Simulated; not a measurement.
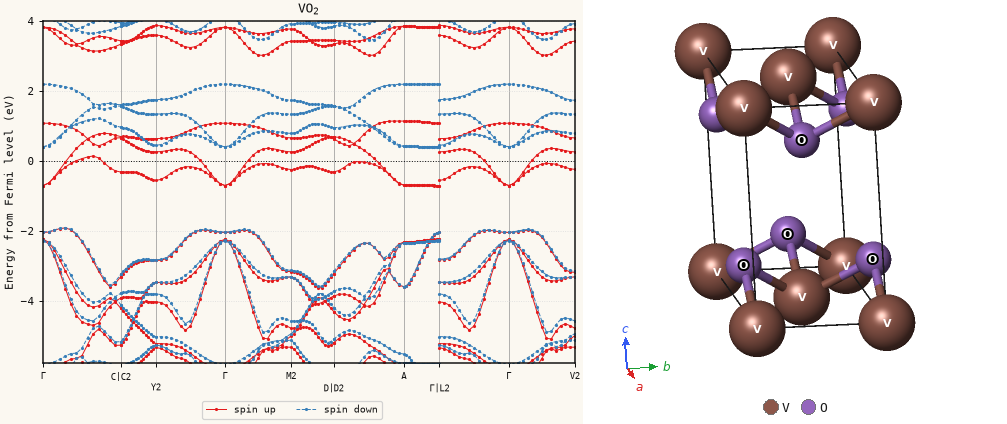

Band structure of VO2, space group C2/m, 3 atoms in the cell, beside the structure. Level of theory: DFT PBE+D3(BJ), scalar-relativistic, plane waves, PAW, spin-polarised, 18×18×10 k mesh, Gaussian smearing of 0.1 eV. Energies are counted from the Fermi level.

A half-metal: spin-up bands cross the Fermi level, while the spin-down bands leave a gap of 2.31 eV along the path around it. The cell's moment is 1.0 μB, a whole number as a half-metal requires. Bands cross the Fermi level on Γ–C, Y2–Γ, Γ–M2, D2–A, L2–Γ and Γ–V2, and not on C2–Y2, M2–D and A–Γ. At Γ the nearest levels lie 0.71 eV below and 0.40 eV above the Fermi level.

Time and hardware: a run of the calculation behind this (2 SCF iterations) took 7.3 min on one thread of Intel Xeon at 2.5 GHz (Skylake/Cascade Lake). Shared host; development build.
